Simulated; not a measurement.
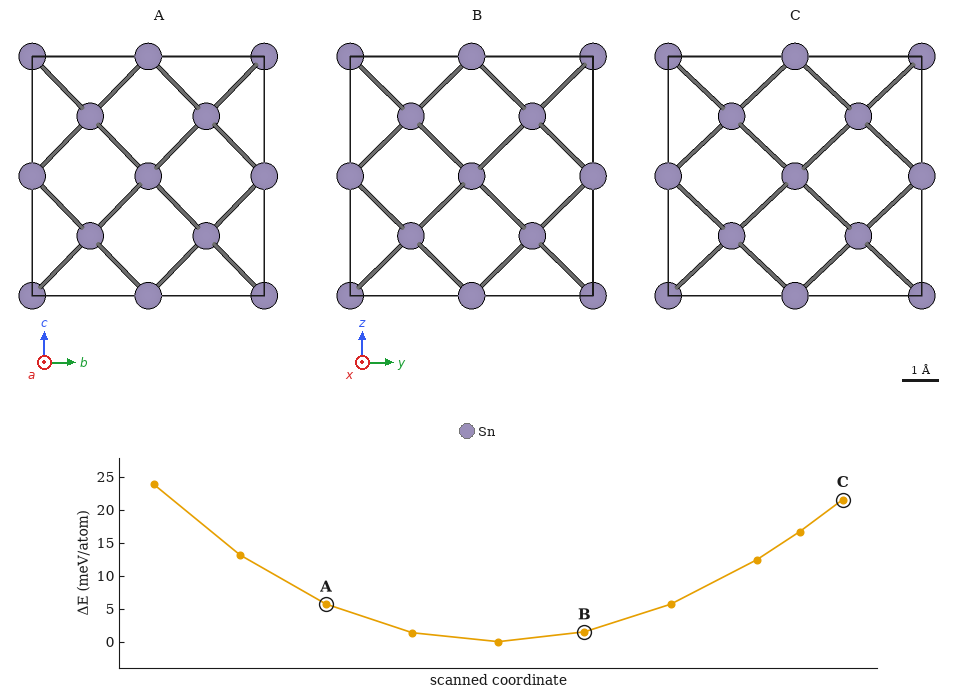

A scan of a crystal of Sn (Fd-3m) along one coordinate. x, y and z are the Cartesian axes of the input. The picture is a ball-and-stick view of the conventional cell (4 times the calculation's cell), seen along the a axis. Lengths and directions refer to the drawn axes.

Level of theory: DFT PBE, scalar-relativistic, plane waves, PAW. Set-up: plane-wave cutoff 420 eV; k-point mesh 16 × 16 × 16; occupations gaussian; smearing width 0.15 eV; no spin polarisation. Energies (free energies at the smearing named) are counted from the relaxed crystal.

### Which coordinate changes from frame to frame?

The cell is strained along y alone, with the atoms kept at their fractional coordinates. In the frames the strain is −0.03 (A), 0.015 (B), 0.06 (C). Of the computed points the lowest is at the strain 0.00, 0.0 meV/atom. At the ends of the scan the energy is 23.8 meV/atom (−0.06) and 21.5 meV/atom (0.06). The curvature at zero strain, (1/V) d²E/dε², is about 55 GPa; it is C₂₂ with clamped ions. The distortion takes the space group from Fd-3m to I4_1/amd. At the strain −0.06 the cell of the drawing goes b 6.656 → 6.257 Å.

Timing: 10 of the runs behind this (PBE single point; inputs of 2 atoms) took 9.2 to 26 s of wall time each (median 22 s), on one thread of Intel Xeon Platinum 8375C (Ice Lake). Launch command: `dft run input.yaml --threads 1 --pin off --max-ram 2560MiB --backend cpu --events-out ev --progress --plain --runs-dir out`. The hosts were shared, and the program was a development build.
